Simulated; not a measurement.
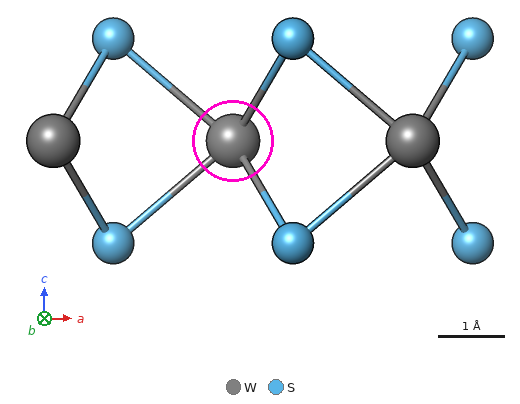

Perfect WS2. Style: ball-and-stick. Shown: the atoms within 4.6 Å of one point, in a slice 4.2 Å thick across the line of sight, along the b axis.

Method: DFT PBE, scalar-relativistic, plane waves, PAW. Settings: plane-wave cutoff 420 eV; k-point mesh 2 × 2 × 2; occupations gaussian; smearing width 0.01 eV; mesh shifted by (0.5, 0.5, 0.5); collinear spin. The cell is small and the k-mesh coarse, so the numbers are rough. The axes drawn are those of the host's conventional cell.

A tungsten atom is replaced by tantalum at the ringed place, in charge state 0. The supercell has 48 sites, and the atoms are relaxed at the host's cell.

How do the neighbours respond?

In the host the W atom has 6 S at 2.42 Å; the Ta atom ends with 6 S at 2.45 Å. Of the host's atoms, a sulfur atom moves furthest from its site, by 0.04 Å. The cell's net moment is 1.00 μB. Relaxing the atoms from the host's sites lowers the energy by 0.08 eV. At a tolerance of 0.02 Å the relaxed supercell has space group R3m.

The relaxed defect, seen from the same direction:

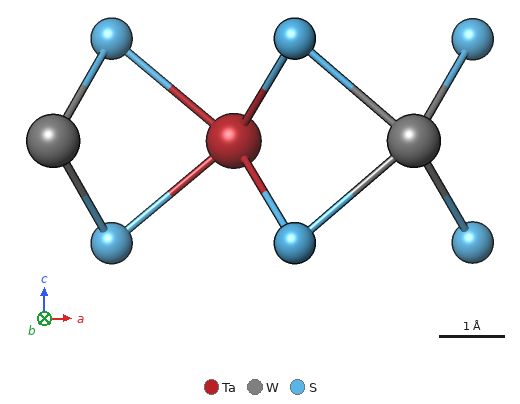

Wall time of the runs with 48 atoms in the input, where recorded: PBE single point, 14 s; PBE relaxation, 3.5 min. They ran on 4 threads of Intel Xeon Platinum 8559C (Emerald Rapids). Each time covers all that its run computed. The machines were shared with other jobs. The program was a development build.
